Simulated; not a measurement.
A periodic structure is given below.

```xyz
2
Lattice="2.9342 0.0000 0.0000 0.0000 2.9342 0.0000 0.0000 0.0000 2.9342" Properties=species:S:1:pos:R:3 pbc="T T T"
Si    1.4671    1.4671    1.4671
Os    0.0000    0.0000    0.0000
```

Q: Say what kind of structure these coordinates give.

A: It has the composition SiOs. Space group Pm-3m (No. 221), lattice primitive cubic. The structure is of the kind named caesium chloride (CsCl, B2) type. Cell content 1 Si, 1 Os; Z = 1. Each Si is bonded to eight Os in a cubic arrangement at 2.54 Å. Each Os has eight Si in a cubic arrangement at 2.54 Å. Some metal-metal contacts may not be counted. The bonds build a three-dimensional framework.

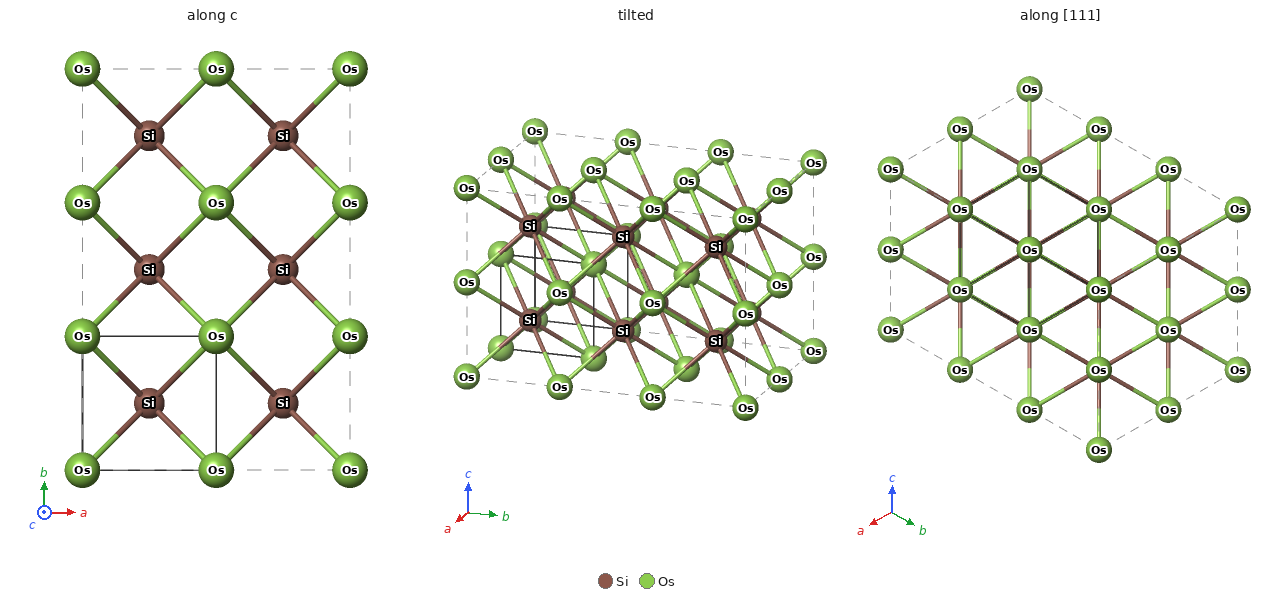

View along the c axis, slightly off an axis and along [111], drawn as a ball-and-stick model. The drawing covers 2×3×2 cells, and the solid lines enclose one conventional unit cell.

Provenance: a structure as deposited in the Crystallography Open Database, with elements exchanged, so it need not be a known form of the compound. The structure drawn was relaxed with DFT PBEsol, scalar-relativistic, plane waves, PAW.

Timing: the PBEsol cell relaxation behind this (2 atoms in its input) took 11 s of wall time on one thread of Arm Neoverse V1, with a peak memory of 0.34 GiB. Command: `dft run input.yaml --threads 1 --pin off --max-ram 2560MiB --backend cpu --events-out ev --progress --plain --runs-dir out`. The host was shared, and the program was a development build.
